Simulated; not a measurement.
The cell of CaIrO3 (Cmcm). Source of the atomic positions: the geometry relaxed with DFT, PAW plane waves, r2scan.

```
CELL_PARAMETERS angstrom
3.17997 0.00000 0.00000
0.00000 9.73076 0.00000
0.00000 0.00000 7.28228
ATOMIC_POSITIONS crystal
O 0.00000 0.62577 0.54968
O 0.50000 0.87423 0.04968
O 0.50000 0.87423 0.45032
O 0.00000 0.62577 0.95032
O 0.00000 0.92319 0.75000
O 0.50000 0.57681 0.25000
Ir 0.00000 0.00000 0.50000
Ir 0.00000 0.00000 0.00000
Ca 0.50000 0.74874 0.75000
Ca 0.00000 0.75126 0.25000
O 0.50000 0.12577 0.54968
O 0.00000 0.37423 0.04968
O 0.00000 0.37423 0.45032
O 0.50000 0.12577 0.95032
O 0.50000 0.42319 0.75000
O 0.00000 0.07681 0.25000
Ir 0.50000 0.50000 0.50000
Ir 0.50000 0.50000 0.00000
Ca 0.00000 0.24874 0.75000
Ca 0.50000 0.25126 0.25000
```

Bond valence s = exp((R0 − d)/b), R0 fitted to published crystal structures with b = 0.37 Å; R0 in Å: Ir4+–O 1.875; Ca2+–O 1.950.

Q: Calculate the bond-valence sums (anions within 5 Å).

A:
| site | x, y, z | formal valence | bond-valence sum | difference |
| --- | --- | --- | --- | --- |
| O1 | 0.000, 0.626, 0.550 | −2 | 2.04 | 0.04 |
| O2 | 0.000, 0.923, 0.750 | −2 | 2.35 | 0.35 |
| Ir1 | 0.000, 0.000, 0.500 | +4 | 4.19 | 0.19 |
| Ca1 | 0.500, 0.749, 0.750 | +2 | 2.24 | 0.24 |

The global instability index (root mean square of the differences over all atoms) is 0.21 v.u.: above 0.2, which by the usual rule of thumb marks a strained structure, or a parameter that doesn't suit the bond.

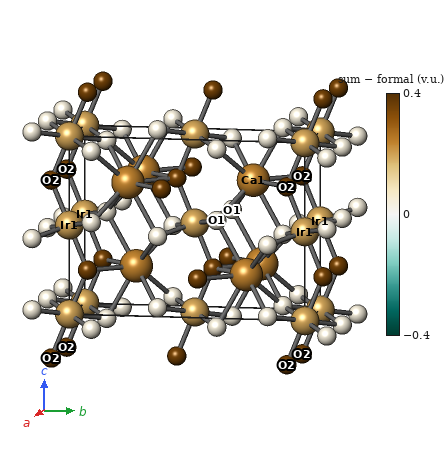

Atoms coloured by sum less the size of the formal valence, view slightly off an axis.

The run behind this (10 atoms in its input) took 2 min (wall time) on 2 threads of Intel Xeon Platinum 8488C (Sapphire Rapids), with a peak memory of 0.94 GiB. Command: `dft run input.yaml --threads 2 --pin off --max-ram 2560MiB --backend cpu --events-out ev --progress --plain --runs-dir out`. The host was shared with other jobs. The program was a development build.
